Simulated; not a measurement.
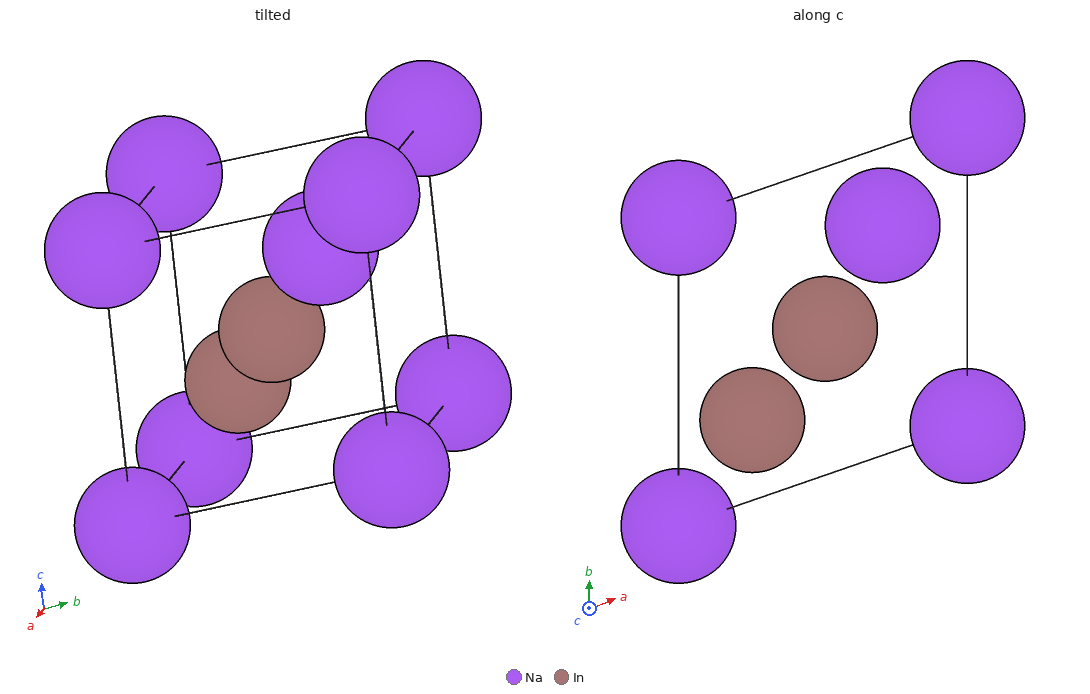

This spheres-only model is shown slightly off an axis and along the c axis. Atoms at the boundary of the unit cell (the box) are drawn once for each face, edge or corner they touch.

NaIn, a = 5.05 Å, b = 5.16 Å, c = 5.23 Å, α = 60.62°, β = 62.13°, γ = 61.24°.

Setup: unnamed code, DFT PBEsol, scalar-relativistic, plane waves, PAW; plane waves up to 420 eV, k-points about 0.15 Å⁻¹ apart, Gaussian smearing of 0.1 eV, no spin polarisation.

Question: What is the band gap, if any?

Answer: A metal: bands cross the Fermi level.

Question: Would the cell expand or shrink if it could?

Answer: The computed pressure is 0.6 GPa (compressed: it would expand).

It goes back to a structure as deposited in the Crystallography Open Database. The cell was then strained or its atoms displaced on purpose. It was the input of a calculation with the program.

At this level of theory the cell isn't at rest (force components up to 0.8 eV/Å), so its distances can differ from those at equilibrium, the more so the softer the solid.

Time and hardware: the PBEsol single point behind this (4 atoms in its input) took 59 s (wall time) on one thread (processor not recorded). The program was a development build.
